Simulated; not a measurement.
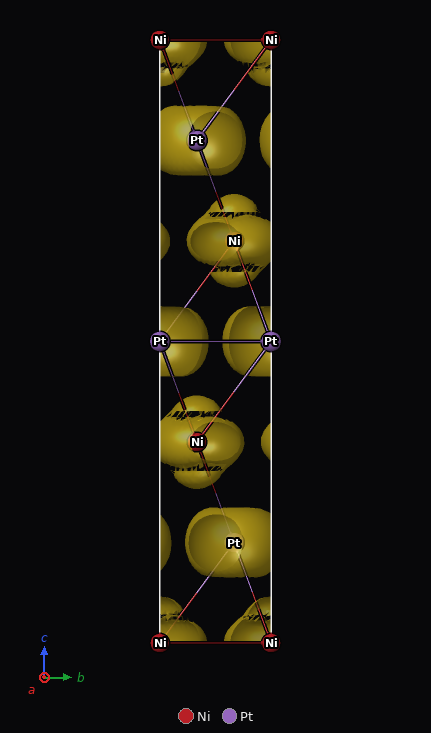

Figure 1: NiPt. Where the hole sits when 0.2 electron is taken from the 2-atom cell of the calculation (uniform compensating background, atoms fixed); the change of density for each carrier, counted positive where the carrier is: yellow surfaces at +0.04, none at −0.04 1/Å³, in the conventional cell seen along the a axis (the regions close to the nuclei are left out). Cores are masked to 0.8 Å (Ni) and 0.9 Å (Pt).

Space group R-3m; the calculation finds a residual pressure of about −7 GPa at this fixed cell; spin-polarised. The cell comes from a database of computed structures, not from a measurement.

Computed with an electronic-structure code, DFT PBEsol, scalar-relativistic, plane waves, PAW.

In a PAW calculation such maps are meaningful between the atoms, not at the nuclei.

Q: Describe the change of density.

A: Summed over atomic cells sized by the Bader volumes, the hole divides as Pt about 55 % and Ni about 45 %; these cells fill 40 % (Ni) and 60 % (Pt) of the volume, so no element is strongly preferred.
- Over the whole cell, outside the cores, it is densest at the edge of the masked core of Pt.
- The counter-flow of charge adds up to under 0.1 e for each carrier.
- These are shares of the net change, screening included; the states that take the carrier can be more concentrated.
- This is very heavy doping, far beyond the dilute limit.
- The cell's moment goes from 1.03 to 1.15 μB.

Run times: 93 s (hole) and 94 s (base cell), on 2 threads of Arm Neoverse N1, with other jobs on the host.
